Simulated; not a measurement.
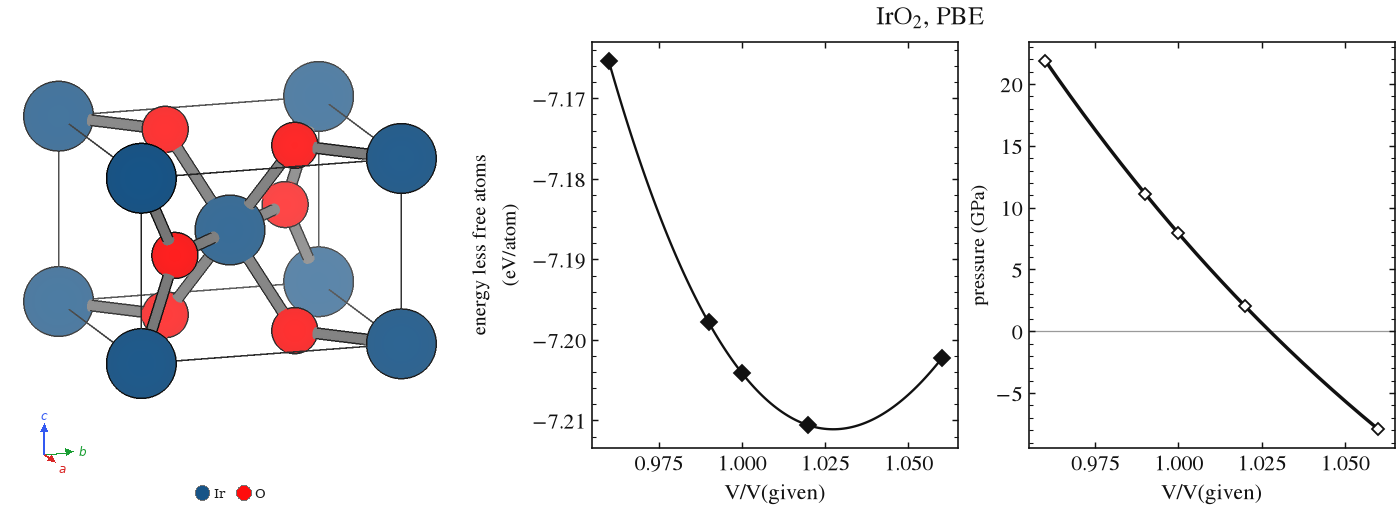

**Figure.** Energy less free atoms and pressure against V/V(given) for IrO₂, space group P4_2/mnm (No. 136). The conventional cell is drawn beside the plot.

V(given) is 10.61 Å³/atom.

A third-order Birch–Murnaghan fit gives V0 = 10.90 Å³/atom, B0 = 274 GPa and B′ = 4.8. The energy less free atoms is −7.1653 eV/atom at V/V(given) 0.96 and −7.2023 eV/atom at 1.06; the lowest computed point is at V/V(given) 1.02 (−7.2106 eV/atom). The pressure falls from 21.9 GPa at V/V(given) 0.96 to −7.9 GPa at 1.06, and changes sign near 1.03.

Calculation: periodic Kohn-Sham DFT of a crystal at fixed atoms, scaled to the stated factor times the given cell; pressure positive in compression, energy less spherical unpolarised free atoms. Level: PBE.

method all-electron LAPW; relativity scalar; k mesh 8×8×11; occupations Fermi–Dirac; smearing width 0.05 eV; basis error target 0.5 (meV/atom); nucleus Gaussian.

Cell as given: a = 4.499 Å, b = 4.499 Å, c = 3.146 Å, α = 90.00°, β = 90.00°, γ = 90.00°; 6 atoms.

Keep in mind: no spin-orbit coupling on heavy atoms; the atomic fractions, and in a volume scan the shape, are frozen while scaling, which makes layered, chain and framework solids too stiff.

Input of one of the runs behind the figure:
```
crystal:
  lattice:
    - [4.499, 0.0, 0.0]
    - [0.0, 4.499, 0.0]
    - [0.0, 0.0, 3.146]
  atoms:
    - { symbol: Ir, position: [0.0, 0.0, 0.0] }
    - { symbol: Ir, position: [0.5, 0.5, 0.5] }
    - { symbol: O, position: [0.311, 0.311, 0.0] }
    - { symbol: O, position: [0.189, 0.811, 0.5] }
    - { symbol: O, position: [0.689, 0.689, 0.0] }
    - { symbol: O, position: [0.811, 0.189, 0.5] }
kpoints:
  mp_grid: { grid: [8, 8, 11] }
  band_path:
    path:
      - [0.0, 0.0, 0.0]
      - [0.0, 0.5, 0.0]
      - [0.5, 0.5, 0.0]
      - [0.0, 0.0, 0.0]
      - [0.0, 0.0, 0.5]
      - [0.0, 0.5, 0.5]
      - [0.5, 0.5, 0.5]
      - [0.0, 0.0, 0.5]
      - [0.0, 0.5, 0.0]
    npoints: 14
scf:
  occupations: { method: fermi_dirac, width: 0.05 }
hamiltonian:
  xc: pbe
  pseudopotentials: { kind: all_electron, lapw: { basis_error: 0.0005 } }
output:
  forces: true
  stress: true
  eigenvalues: true
  populations: true
  dos: { projected: true, de: 0.2, e_range: [-14, 8] }
```

Launched with:
```bash
dft run input.yaml --threads 2 --pin off --max-ram 6144MiB --backend cpu --events-out ev --progress --plain --runs-dir out
```

Timing: 5 timed runs behind this (inputs of 6 atoms) needed 1.8 to 2.3 min of wall time each (median 2 min), on 2 threads of Intel Xeon Platinum 8488C (Sapphire Rapids). The hosts were shared with other jobs. The program was a development build.
